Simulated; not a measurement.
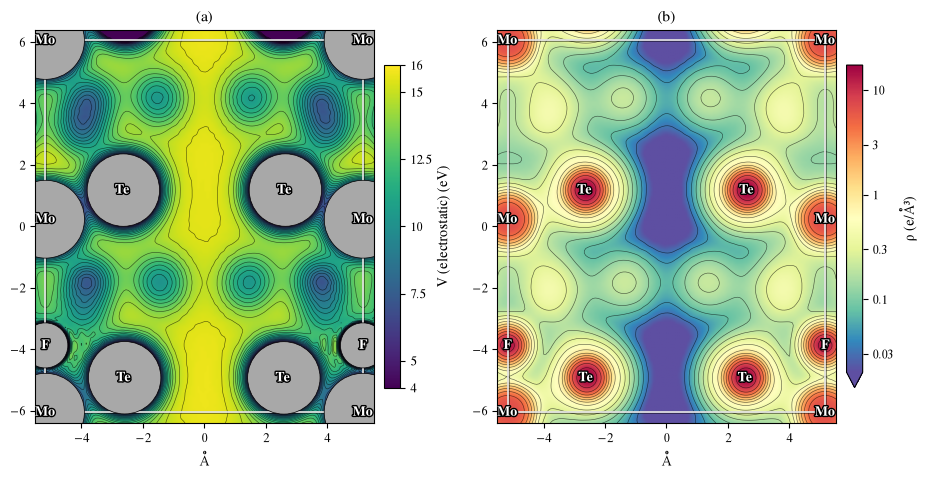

*Te$_{24}$Mo$_{12}$F (cell with a defect). (a) electrostatic potential energy of an electron; (b) valence electron density on the (110) plane of the calculation cell. Grey discs cover the atomic cores in the potential map.*

Spin-polarised.

Method: DFT PBE+D3(BJ), scalar-relativistic, plane waves, PAW.

In a PAW calculation such maps are meaningful between the atoms, not at the nuclei.

Input

```
crystal:
  lattice:
    - [-3.495230475, 6.0539167669, -7.6244027543]
    - [6.99046095, 0.0, -7.6244027543]
    - [-3.495230475, -6.0539167669, -7.6244027543]
  atoms:
    - { symbol: Te, position: [0.0795283039, 0.9128616372, 0.2461949706] }
    - { symbol: Te, position: [0.7461949706, 0.0795283039, 0.4128616372] }
    - { symbol: Te, position: [0.4128616372, 0.7461949706, 0.0795283039] }
    - { symbol: Te, position: [0.2461949706, 0.5795283039, 0.4128616372] }
    - { symbol: Te, position: [0.9128616372, 0.2461949706, 0.0795283039] }
    - { symbol: Te, position: [0.5795283039, 0.4128616372, 0.2461949706] }
    - { symbol: Te, position: [0.2461949706, 0.0795283039, 0.9128616372] }
    - { symbol: Te, position: [0.9128616372, 0.7461949706, 0.5795283039] }
    - { symbol: Te, position: [0.5795283039, 0.9128616372, 0.7461949706] }
    - { symbol: Te, position: [0.0795283039, 0.4128616372, 0.7461949706] }
    - { symbol: Te, position: [0.7461949706, 0.5795283039, 0.9128616372] }
    - { symbol: Te, position: [0.4128616372, 0.2461949706, 0.5795283039] }
    - { symbol: Te, position: [0.2538050294, 0.0871383628, 0.4204716961] }
    - { symbol: Te, position: [0.9149960251, 0.2567659492, 0.586607883], spin: 0.143 }
    - { symbol: Te, position: [0.5871383628, 0.9204716961, 0.2538050294] }
    - { symbol: Te, position: [0.4204716961, 0.7538050294, 0.5871383628] }
    - { symbol: Te, position: [0.0871383628, 0.4204716961, 0.2538050294] }
    - { symbol: Te, position: [0.7538050294, 0.5871383628, 0.4204716961] }
    - { symbol: Te, position: [0.4204716961, 0.2538050294, 0.0871383628] }
    - { symbol: Te, position: [0.077425154, 0.9267646025, 0.75211543], spin: 0.143 }
    - { symbol: Te, position: [0.7597209367, 0.0782284308, 0.9170075283], spin: 0.143 }
    - { symbol: Te, position: [0.2538050294, 0.5871383628, 0.9204716961] }
    - { symbol: Te, position: [0.9204716961, 0.7538050294, 0.0871383628] }
    - { symbol: Te, position: [0.5871383628, 0.4204716961, 0.7538050294] }
    - { symbol: Mo, position: [0.3333333333, 0.3333333333, 0.3333333333] }
    - { symbol: Mo, position: [0.0, 0.5, 0.5] }
    - { symbol: Mo, position: [0.6666666667, 0.1666666667, 0.1666666667] }
    - { symbol: Mo, position: [0.5, 0.0, 0.5] }
    - { symbol: Mo, position: [0.1666666667, 0.6666666667, 0.1666666667] }
    - { symbol: Mo, position: [0.8333333333, 0.8333333333, 0.3333333333] }
    - { symbol: Mo, position: [0.5, 0.5, 0.0] }
    - { symbol: Mo, position: [0.1756839356, 0.1726208931, 0.6542207598], spin: 0.143 }
    - { symbol: Mo, position: [0.8345435333, 0.3365021586, 0.842724633], spin: 0.143 }
    - { symbol: Mo, position: [0.3333333333, 0.8333333333, 0.8333333333] }
    - { symbol: Mo, position: [0.0070996614, 0.0015034376, -0.0023547801], spin: 0.143 }
    - { symbol: Mo, position: [0.6666666667, 0.6666666667, 0.6666666667] }
    - { symbol: F, position: [0.9576106557, 0.1141504257, 0.8107574822], spin: 0.143 }
  host:
    lattice:
      - [3.495230475, 0.0, 0.0]
      - [-1.7476152375, 3.0269583834, 0.0]
      - [0.0, 0.0, 7.6244027543]
    atoms:
      - { symbol: Te, position: [0.3333333333, 0.6666666667, 0.7614150883] }
      - { symbol: Te, position: [0.3333333333, 0.6666666667, 0.2385849117] }
      - { symbol: Mo, position: [0.0, 0.0, 0.0] }
basis:
  ecutwfc: 420
  xc_grid: 2
kpoints:
  mp_grid: { grid: [2, 2, 2], shift: [0.5, 0.5, 0.5] }
hamiltonian:
  xc: pbe
  dispersion: d3bj
scf:
  occupations: { method: gaussian, width: 0.01 }
output:
  forces: true
  stress: false
  eigenvalues: true
  populations: true
  charged_corrections:
    defect_position: [0.95833333, 0.11458333, 0.80208333]
    epsilon: [[19.8801, 0.0, 0.0], [0.0, 19.8801, 0.0], [0.0, 0.0, 6.5735]]
  write_density: true
  write_potential: true
  elf: true
  volumetric_format: npy
magnetization:
  spin_polarized: true
relax:
  adjacent_minimum: "off"
  f_tol: 0.025
  max_steps: 45
```

Launched as:

```sh
dft run input.yaml --threads 4 --pin off --max-ram 10240MiB --backend cpu --events-out ev --progress --plain --runs-dir out
```

The fields are those of the run's last geometry, not of the input's.

### What do the fields say about this system?

- The section cuts through Te, Mo and F sites.
- Mo–F (2.18 Å): ρ is about 0.48 e/Å³ halfway.
- Te–Mo (2.71 Å): ρ at the midpoint is about 0.46 e/Å³.
- Te–Mo (2.81 Å): ρ is about 0.4 e/Å³ halfway.
- Between the atoms the lowest density in this plane is 0.009 e/Å³.
- Outside the cores the potential energy rises away from the atoms and is highest about 2.5 Å from the nearest atoms; its zero is arbitrary.

The PBE+D3(BJ) relaxation behind this (37 atoms in its input) took 26 min on 4 threads of Arm Neoverse V2, with a peak memory of 6.2 GiB. The machine was shared, and the program was a development build.
